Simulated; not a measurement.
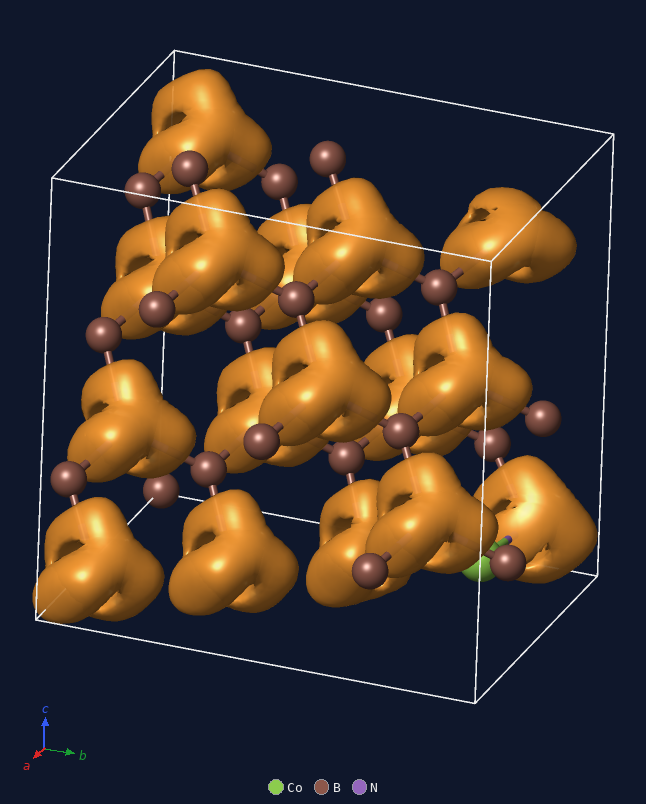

*CoB$_{15}$N$_{16}$ (cell with a defect). Isosurface of the electron localisation function at 0.75 (orange), seen at an oblique angle. Core shells and regions of very low density are left out. Sticks mark near contacts.*

The SCF solution may not be the lowest one; the program warned that a starting moment wasn't kept; spin-polarised.

These are results of an electronic-structure code, DFT PBE+D3(BJ), scalar-relativistic, plane waves, PAW, not measurements.

Describe the localisation domains.

Answer. The surface consists of 16 regions on N in which the atom's valence shell and bonds are merged, counted in one cell of 32 atoms. Any copies at cell faces, edges or corners count once. Profiles from the grid: B–N (1.42 Å): the ELF peaks at about 0.90 between the atoms: a short, strongly polar bond. Co–N (1.78 Å): the ELF peaks at about 0.85 in the valence shell of N, 0.6 Å from its nucleus, and is about 0.35 at the midpoint.

Time and hardware: the PBE+D3(BJ) relaxation behind this (32 atoms in its input) took 5.7 min of wall time on 4 threads of Arm Neoverse V2, with a peak memory of 0.97 GiB. The host was shared with other jobs. The program was a development build.
